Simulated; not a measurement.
# Geometry relaxation of Si₈SO₁₅ (part 3 of 3)

Si₈SO₁₅ (defect cell, 24 atoms in the cell); DFT PBEsol, scalar-relativistic, plane waves, PAW, no spin polarisation; cutoff 420 eV, 2×2×2 k-mesh, Gaussian smearing of 0.02 eV. The structure derives from a Materials Project entry. It belongs to a series of runs on one base structure; here: S_O, charge +0, atoms relaxed at the host's cell.

Geometry of the input (Å; fractional positions):
```
-4.9818  -4.9818  0.0000
-4.9818  4.9818  0.0000
0.0000  0.0000  -7.3354
Si 0.5000  0.0000  0.5000
Si 0.5000  0.5000  0.0000
Si 1.0000  0.5000  0.5000
Si 1.0000  1.0000  0.0000
Si 0.2500  0.2500  0.2500
Si 0.2500  0.7500  0.7500
Si 0.7500  0.7500  0.2500
Si 0.7500  0.2500  0.7500
S  0.3268  0.0768  0.3750
O  0.3268  0.5768  0.8750
O  0.8268  0.5768  0.3750
O  0.8268  0.0768  0.8750
O  0.0768  0.1732  0.1250
O  0.0768  0.6732  0.6250
O  0.5768  0.6732  0.1250
O  0.5768  0.1732  0.6250
O  0.4232  0.3268  0.1250
O  0.4232  0.8268  0.6250
O  0.9232  0.8268  0.1250
O  0.9232  0.3268  0.6250
O  0.1732  0.4232  0.3750
O  0.1732  0.9232  0.8750
O  0.6732  0.9232  0.3750
O  0.6732  0.4232  0.8750
```

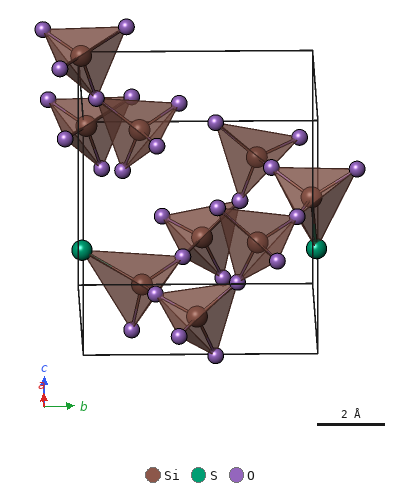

Fig. 1: The geometry at step 5 of the log (polyhedral view of the cell of the calculation, seen at an oblique angle; polyhedra are completed across the faces of the cell).

The program's output, continued:
```
--- Relaxed structure (8 steps of the walk, 8 accepted, 0 SCFs on fresh bases) ---
  F+E_penalty+E_count = -14295.82479520 eV   max|allowed force component| = 1.916e-2 eV/Å
  atoms:
    - { symbol: Si, position: [0.5033609330589872, -0.014621106456690153, 0.5182617624067526] }
    - { symbol: Si, position: [0.5056812769760443, 0.4943584508755824, 0.01156434472040431] }
    - { symbol: Si, position: [1.0116380087188357, 0.5062493918406388, 0.49853195181351856] }
    - { symbol: Si, position: [0.995745788289458, 1.0141979855458851, -0.017054888269610536] }
    - { symbol: Si, position: [0.23537889354330988, 0.25336093305898716, 0.2317382375932475] }
    - { symbol: Si, position: [0.2641979855458849, 0.7457457882894578, 0.7670548882696105] }
    - { symbol: Si, position: [0.7562493918406389, 0.7616380087188356, 0.2514680481864815] }
    - { symbol: Si, position: [0.7443584508755824, 0.25568127697604426, 0.7384356552795959] }
    - { symbol: S, position: [0.24541975044172373, -0.0045802495582762115, 0.375] }
    - { symbol: O, position: [0.32245274327211637, 0.5734909666343065, 0.9018138302564467] }
    - { symbol: O, position: [0.8460760948174936, 0.5960760948174936, 0.375] }
    - { symbol: O, position: [0.8234909666343067, 0.07245274327211643, 0.8481861697435534] }
    - { symbol: O, position: [0.06673755409369632, 0.20791509512524498, 0.08489297821997724] }
    - { symbol: O, position: [0.10421659220723656, 0.6654338782173331, 0.629244356757517] }
    - { symbol: O, position: [0.5869034223000568, 0.6673735045141281, 0.13341575763172256] }
    - { symbol: O, position: [0.56540326087348, 0.1831246648133554, 0.6157881241267646] }
    - { symbol: O, position: [0.4331246648133554, 0.31540326087348, 0.13421187587323538] }
    - { symbol: O, position: [0.4579150951252451, 0.8167375540936965, 0.6651070217800229] }
    - { symbol: O, position: [0.9154338782173332, 0.8542165922072367, 0.12075564324248292] }
    - { symbol: O, position: [0.917373504514128, 0.3369034223000568, 0.6165842423682775] }
    - { symbol: O, position: [0.17636315213134177, 0.4264804828032065, 0.3650486447168178] }
    - { symbol: O, position: [0.17524857226251583, 0.9252485722625157, 0.8750000000000001] }
    - { symbol: O, position: [0.6764804828032065, 0.9263631521313416, 0.38495135528318225] }
    - { symbol: O, position: [0.6707495366440224, 0.42074953664402237, 0.8750000000000001] }
```

Trajectory as extended XYZ (Å, eV, eV/Å), 8 frames, from step=1 to step=8:
```
24
Lattice="-4.9818 -4.9818 0.0000 -4.9818 4.9818 0.0000 0.0000 0.0000 -7.3354" Properties=species:S:1:pos:R:3:forces:R:3 step=1 energy=-14287.11301
Si   -2.4909   -2.4909   -3.6677   -7.1423 -17.6256 -13.0389
Si   -4.9818    0.0000    0.0000    0.0673  -0.0496   0.0191
Si   -7.4726   -2.4909   -3.6677    0.0013  -0.0227   0.1016
Si   -9.9635    0.0000    0.0000   -0.0081   0.1522   0.0663
Si   -2.4909    0.0000   -1.8339   -7.1423  17.6256  13.0389
Si   -4.9818    2.4909   -5.5016   -0.0081  -0.1522  -0.0663
Si   -7.4726    0.0000   -1.8339    0.0013   0.0227  -0.1016
Si   -4.9818   -2.4909   -5.5016    0.0673   0.0496  -0.0191
S    -2.0105   -1.2454   -2.7508   15.4590   0.0000   0.0000
O    -4.5014    1.2454   -6.4185    0.0046   0.0583   0.0255
O    -6.9922   -1.2454   -2.7508    0.0133   0.0000   0.0000
O    -4.5014   -3.7363   -6.4185    0.0046  -0.0583  -0.0255
O    -1.2454    0.4804   -0.9169    0.2588   0.4490   0.4979
O    -3.7363    2.9713   -4.5846   -0.0564   0.0400  -0.0085
O    -6.2272    0.4804   -0.9169   -0.0467   0.0366  -0.0159
O    -3.7363   -2.0105   -4.5846   -0.5573  -0.2940  -0.6042
O    -3.7363   -0.4804   -0.9169   -0.5573   0.2940   0.6042
O    -6.2272    2.0105   -4.5846    0.2588  -0.4490  -0.4979
O    -8.7181   -0.4804   -0.9169   -0.0564  -0.0400   0.0085
O    -6.2272   -2.9713   -4.5846   -0.0467  -0.0366   0.0159
O    -2.9713    1.2454   -2.7508   -0.2276   0.7642  -0.0291
O    -5.4621    3.7363   -6.4185   -0.0166   0.0000   0.0000
O    -7.9530    1.2454   -2.7508   -0.2276  -0.7642   0.0291
O    -5.4621   -1.2454   -6.4185   -0.0430   0.0000   0.0000
24
Lattice="-4.9818 -4.9818 0.0000 -4.9818 4.9818 0.0000 0.0000 0.0000 -7.3354" Properties=species:S:1:pos:R:3:forces:R:3 step=2 energy=-14293.82860
Si   -2.4900   -2.6473   -3.7847   -2.7467  -3.4443  -2.5719
Si   -5.0072    0.0078    0.0097   -0.2422  -0.0232   0.0682
Si   -7.4850   -2.4678   -3.6701    0.0119   0.0066  -0.1834
Si   -9.9587    0.0143    0.0275    0.1275  -0.3174  -0.0441
Si   -2.4900    0.1564   -1.7169   -2.7467   3.4443   2.5719
Si   -4.9769    2.4766   -5.5291    0.1275   0.3174   0.0441
Si   -7.4850   -0.0231   -1.8314    0.0119  -0.0066   0.1834
Si   -5.0072   -2.4987   -5.5112   -0.2422   0.0232  -0.0682
S    -1.8391   -1.2454   -2.7508    6.0995   0.0000   0.0000
O    -4.4935    1.2472   -6.4368    0.2561   0.0679  -0.0682
O    -6.9886   -1.2454   -2.7508    0.2765   0.0000   0.0000
O    -4.4935   -3.7381   -6.4002    0.2561  -0.0679   0.0682
O    -1.2377    0.6006   -0.8178   -0.0790   0.5217   0.2068
O    -3.7518    2.9752   -4.5917   -0.0916  -0.0171  -0.0693
O    -6.2458    0.4835   -0.9197   -0.0693  -0.0223   0.0399
O    -3.7349   -2.0691   -4.6371    0.0343  -0.0072  -0.0036
O    -3.7349   -0.4218   -0.8645    0.0343   0.0072   0.0036
O    -6.2195    1.8902   -4.6837   -0.0790  -0.5217  -0.2068
O    -8.7336   -0.4843   -0.9098   -0.0916   0.0171   0.0693
O    -6.2458   -2.9744   -4.5819   -0.0693   0.0223  -0.0399
O    -2.9947    1.3356   -2.6939   -0.3147   0.2024   0.3004
O    -5.4715    3.7363   -6.4185   -0.0365   0.0000   0.0000
O    -7.9764    1.1553   -2.8076   -0.3147  -0.2024  -0.3004
O    -5.4826   -1.2454   -6.4185   -0.1130   0.0000   0.0000
24
Lattice="-4.9818 -4.9818 0.0000 -4.9818 4.9818 0.0000 0.0000 0.0000 -7.3354" Properties=species:S:1:pos:R:3:forces:R:3 step=3 energy=-14295.05667
Si   -2.5037   -2.6811   -3.8110   -1.2567  -0.4076  -0.3315
Si   -5.0178    0.0087    0.0125   -0.3494   0.0736   0.1315
Si   -7.4917   -2.4636   -3.6706   -0.0193   0.0121  -0.2235
Si   -9.9636    0.0170    0.0316   -0.0207  -0.3491  -0.1313
Si   -2.5037    0.1902   -1.6906   -1.2567   0.4076   0.3315
Si   -4.9818    2.4739   -5.5331   -0.0207   0.3491   0.1313
Si   -7.4917   -0.0273   -1.8310   -0.0193  -0.0121   0.2235
Si   -5.0178   -2.4996   -5.5140   -0.3494  -0.0736  -0.1315
S    -1.6442   -1.2454   -2.7508    3.0393   0.0000   0.0000
O    -4.4918    1.2488   -6.4408    0.2907  -0.0075  -0.1442
O    -6.9868   -1.2454   -2.7508    0.2870   0.0000   0.0000
O    -4.4918   -3.7397   -6.3962    0.2907   0.0075   0.1442
O    -1.2498    0.6327   -0.7924   -0.0292   0.5612   0.3454
O    -3.7602    2.9759   -4.5924   -0.0686  -0.0496  -0.0747
O    -6.2547    0.4848   -0.9189   -0.0755  -0.0372   0.0351
O    -3.7434   -2.0722   -4.6458    0.2668   0.1412   0.3076
O    -3.7434   -0.4187   -0.8558    0.2668  -0.1412  -0.3076
O    -6.2315    1.8582   -4.7091   -0.0292  -0.5612  -0.3454
O    -8.7419   -0.4850   -0.9092   -0.0686   0.0496   0.0747
O    -6.2547   -2.9757   -4.5827   -0.0755   0.0372  -0.0351
O    -3.0119    1.3547   -2.6814   -0.3302  -0.0113   0.3341
O    -5.4780    3.7363   -6.4185   -0.0340   0.0000   0.0000
O    -7.9937    1.1362   -2.8201   -0.3302   0.0113  -0.3341
O    -5.4943   -1.2454   -6.4185   -0.1069   0.0000   0.0000
24
Lattice="-4.9818 -4.9818 0.0000 -4.9818 4.9818 0.0000 0.0000 0.0000 -7.3354" Properties=species:S:1:pos:R:3:forces:R:3 step=4 energy=-14295.51959
Si   -2.4841   -2.6376   -3.7885   -0.6496  -0.2645  -0.2078
Si   -5.0089   -0.0120   -0.0178   -0.3133   0.0929   0.1686
Si   -7.5175   -2.4770   -3.6686    0.0061   0.0273  -0.1918
Si   -9.9848    0.0376    0.0548   -0.0472  -0.2432  -0.1244
Si   -2.4841    0.1467   -1.7130   -0.6496   0.2645   0.2078
Si   -5.0031    2.4532   -5.5564   -0.0472   0.2432   0.1244
Si   -7.5175   -0.0139   -1.8329    0.0061  -0.0273   0.1918
Si   -5.0089   -2.4789   -5.4838   -0.3133  -0.0929  -0.1686
S    -1.4442   -1.2454   -2.7508    1.6886   0.0000   0.0000
O    -4.4918    1.2396   -6.4763    0.2363   0.0562  -0.1453
O    -7.0308   -1.2454   -2.7508    0.0830   0.0000   0.0000
O    -4.4918   -3.7305   -6.3607    0.2363  -0.0562   0.1453
O    -1.2807    0.6546   -0.7637   -0.0265   0.4395   0.3596
O    -3.7860    2.9435   -4.6020    0.0314  -0.0888   0.0025
O    -6.2574    0.4671   -0.9336   -0.0096  -0.0722   0.0202
O    -3.7333   -2.0280   -4.6126    0.1368   0.2195   0.3259
O    -3.7333   -0.4629   -0.8890    0.1368  -0.2195  -0.3259
O    -6.2624    1.8362   -4.7379   -0.0265  -0.4395  -0.3596
O    -8.7678   -0.4526   -0.8995    0.0314   0.0888  -0.0025
O    -6.2574   -2.9579   -4.5680   -0.0096   0.0722  -0.0202
O    -3.0180    1.3156   -2.6913   -0.2354  -0.0443   0.1806
O    -5.4938    3.7363   -6.4185   -0.0047   0.0000   0.0000
O    -7.9997    1.1752   -2.8103   -0.2354   0.0443  -0.1806
O    -5.4863   -1.2454   -6.4185   -0.0243   0.0000   0.0000
24
Lattice="-4.9818 -4.9818 0.0000 -4.9818 4.9818 0.0000 0.0000 0.0000 -7.3354" Properties=species:S:1:pos:R:3:forces:R:3 step=5 energy=-14295.79938
Si   -2.4394   -2.5956   -3.8073   -0.1287  -0.1562   0.0038
Si   -4.9926   -0.0503   -0.0737   -0.0934   0.0444   0.1726
Si   -7.5576   -2.5098   -3.6594    0.0776   0.0349  -0.0162
Si  -10.0058    0.0850    0.1130    0.0321  -0.0761  -0.0511
Si   -2.4394    0.1047   -1.6943   -0.1287   0.1562  -0.0038
Si   -5.0241    2.4058   -5.6145    0.0321   0.0761   0.0511
Si   -7.5576    0.0190   -1.8422    0.0776  -0.0349   0.0162
Si   -4.9926   -2.4405   -5.4279   -0.0934  -0.0444  -0.1726
S    -1.2442   -1.2454   -2.7508    0.3063   0.0000   0.0000
O    -4.4611    1.2329   -6.5733    0.0407   0.1221  -0.0703
O    -7.1373   -1.2454   -2.7508   -0.0759   0.0000   0.0000
O    -4.4611   -3.7238   -6.2637    0.0407  -0.1221   0.0703
O    -1.3436    0.7235   -0.6444   -0.1485  -0.1490  -0.1070
O    -3.8269    2.8500   -4.6131   -0.0047  -0.1241  -0.0118
O    -6.2526    0.4299   -0.9706   -0.0054  -0.0850   0.0001
O    -3.7251   -1.9301   -4.5468    0.0714   0.0751   0.1333
O    -3.7251   -0.5608   -0.9547    0.0714  -0.0751  -0.1333
O    -6.3254    1.7674   -4.8572   -0.1485   0.1490   0.1070
O    -8.8086   -0.3591   -0.8884   -0.0047   0.1241   0.0118
O    -6.2526   -2.9208   -4.5310   -0.0054   0.0850  -0.0001
O    -3.0158    1.2529   -2.6862    0.0178   0.0008   0.0779
O    -5.4927    3.7363   -6.4185    0.0247   0.0000   0.0000
O    -7.9975    1.2380   -2.8154    0.0178  -0.0008  -0.0779
O    -5.4651   -1.2454   -6.4185    0.0272   0.0000   0.0000
24
Lattice="-4.9818 -4.9818 0.0000 -4.9818 4.9818 0.0000 0.0000 0.0000 -7.3354" Properties=species:S:1:pos:R:3:forces:R:3 step=6 energy=-14295.82149
Si   -2.4394   -2.5823   -3.7987    0.1355   0.1527   0.0707
Si   -4.9821   -0.0564   -0.0830    0.0226  -0.0024  -0.0872
Si   -7.5610   -2.5157   -3.6592   -0.0205   0.0042  -0.0017
Si  -10.0121    0.0919    0.1250   -0.0721  -0.0717  -0.0635
Si   -2.4394    0.0914   -1.7029    0.1355  -0.1527  -0.0707
Si   -5.0304    2.3990   -5.6266   -0.0721   0.0717   0.0635
Si   -7.5610    0.0248   -1.8424   -0.0205  -0.0042   0.0017
Si   -4.9821   -2.4344   -5.4186    0.0226   0.0024   0.0872
S    -1.1916   -1.2454   -2.7508   -0.1992   0.0000   0.0000
O    -4.4636    1.2498   -6.6129    0.0066  -0.0201  -0.0083
O    -7.1817   -1.2454   -2.7508   -0.0015   0.0000   0.0000
O    -4.4636   -3.7407   -6.2241    0.0066   0.0201   0.0083
O    -1.3687    0.6955   -0.6292    0.0898   0.0908   0.1281
O    -3.8328    2.8026   -4.6184    0.0192  -0.0244   0.0112
O    -6.2487    0.4013   -0.9772    0.0183  -0.0012   0.0234
O    -3.7319   -1.9036   -4.5120   -0.0646  -0.0109  -0.0568
O    -3.7319   -0.5873   -0.9895   -0.0646   0.0109   0.0568
O    -6.3505    1.7954   -4.8724    0.0898  -0.0908  -0.1281
O    -8.8146   -0.3117   -0.8832    0.0192   0.0244  -0.0112
O    -6.2487   -2.8922   -4.5244    0.0183   0.0012  -0.0234
O    -3.0028    1.2468   -2.6815   -0.0340   0.0446  -0.0355
O    -5.4843    3.7363   -6.4185    0.0160   0.0000   0.0000
O    -7.9845    1.2441   -2.8200   -0.0340  -0.0446   0.0355
O    -5.4364   -1.2454   -6.4185   -0.0175   0.0000   0.0000
24
Lattice="-4.9818 -4.9818 0.0000 -4.9818 4.9818 0.0000 0.0000 0.0000 -7.3354" Properties=species:S:1:pos:R:3:forces:R:3 step=7 energy=-14295.82480
Si   -2.4348   -2.5805   -3.8017   -0.0095  -0.0093  -0.0166
Si   -4.9819   -0.0564   -0.0848    0.0011  -0.0083   0.0128
Si   -7.5617   -2.5177   -3.6569    0.0038   0.0030  -0.0076
Si  -10.0130    0.0919    0.1251    0.0084   0.0190  -0.0059
Si   -2.4348    0.0896   -1.6999   -0.0095   0.0093   0.0166
Si   -5.0313    2.3990   -5.6267    0.0084  -0.0190   0.0059
Si   -7.5617    0.0268   -1.8446    0.0038  -0.0030   0.0076
Si   -4.9819   -2.4345   -5.4167    0.0011   0.0083  -0.0128
S    -1.1998   -1.2454   -2.7508    0.0018   0.0000   0.0000
O    -4.4634    1.2506   -6.6152   -0.0063   0.0017  -0.0025
O    -7.1844   -1.2454   -2.7508   -0.0002   0.0000   0.0000
O    -4.4634   -3.7415   -6.2218   -0.0063  -0.0017   0.0025
O    -1.3683    0.7033   -0.6227    0.0090  -0.0031   0.0047
O    -3.8342    2.7958   -4.6158   -0.0071   0.0038   0.0004
O    -6.2485    0.4009   -0.9787   -0.0029   0.0014  -0.0063
O    -3.7290   -1.9044   -4.5171    0.0025   0.0129   0.0033
O    -3.7290   -0.5865   -0.9845    0.0025  -0.0129  -0.0033
O    -6.3500    1.7876   -4.8788    0.0090   0.0031  -0.0047
O    -8.8160   -0.3050   -0.8858   -0.0071  -0.0038  -0.0004
O    -6.2485   -2.8918   -4.5229   -0.0029  -0.0014   0.0063
O    -3.0032    1.2460   -2.6778    0.0036   0.0016  -0.0097
O    -5.4824    3.7363   -6.4185   -0.0040   0.0000   0.0000
O    -7.9850    1.2449   -2.8238    0.0036  -0.0016   0.0097
O    -5.4376   -1.2454   -6.4185   -0.0025   0.0000   0.0000
24
Lattice="-4.9818 -4.9818 0.0000 -4.9818 4.9818 0.0000 0.0000 0.0000 -7.3354" Properties=species:S:1:pos:R:3:forces:R:3 step=8 energy=-14295.82480
Si   -2.4348   -2.5805   -3.8017   -0.0095  -0.0093  -0.0166
Si   -4.9819   -0.0564   -0.0848    0.0010  -0.0083   0.0129
Si   -7.5617   -2.5177   -3.6569    0.0039   0.0030  -0.0077
Si  -10.0130    0.0919    0.1251    0.0085   0.0192  -0.0059
Si   -2.4348    0.0896   -1.6999   -0.0095   0.0093   0.0166
Si   -5.0313    2.3990   -5.6267    0.0085  -0.0192   0.0059
Si   -7.5617    0.0268   -1.8446    0.0039  -0.0030   0.0077
Si   -4.9819   -2.4345   -5.4167    0.0010   0.0083  -0.0129
S    -1.1998   -1.2454   -2.7508    0.0016   0.0000   0.0000
O    -4.4634    1.2506   -6.6152   -0.0063   0.0017  -0.0024
O    -7.1844   -1.2454   -2.7508   -0.0002   0.0000   0.0000
O    -4.4634   -3.7415   -6.2218   -0.0063  -0.0017   0.0024
O    -1.3683    0.7033   -0.6227    0.0089  -0.0032   0.0046
O    -3.8342    2.7958   -4.6158   -0.0071   0.0039   0.0004
O    -6.2485    0.4009   -0.9787   -0.0030   0.0014  -0.0064
O    -3.7290   -1.9044   -4.5171    0.0026   0.0129   0.0034
O    -3.7290   -0.5865   -0.9845    0.0026  -0.0129  -0.0034
O    -6.3500    1.7876   -4.8788    0.0089   0.0032  -0.0046
O    -8.8160   -0.3050   -0.8858   -0.0071  -0.0039  -0.0004
O    -6.2485   -2.8918   -4.5229   -0.0030  -0.0014   0.0064
O    -3.0032    1.2460   -2.6778    0.0036   0.0015  -0.0096
O    -5.4824    3.7363   -6.4185   -0.0040   0.0000   0.0000
O    -7.9850    1.2449   -2.8238    0.0036  -0.0015   0.0096
O    -5.4376   -1.2454   -6.4185   -0.0025   0.0000   0.0000
```

Summary:

- outcome: converged
- electrons treated: 128
- free energy: −14295.8248 eV
- Fermi energy: 4.835 eV
- gap on the k-point mesh: 5.67 eV
- final volume: 364.10 Å³
- largest force (length of the vector) at the end: 0.022 eV/Å
- hardware: 8 threads of Arm Neoverse V1, 24 GiB of memory available, shared host
- wall time: 20 s (CPU time 2.5 min)
- peak memory: 0.79 GiB
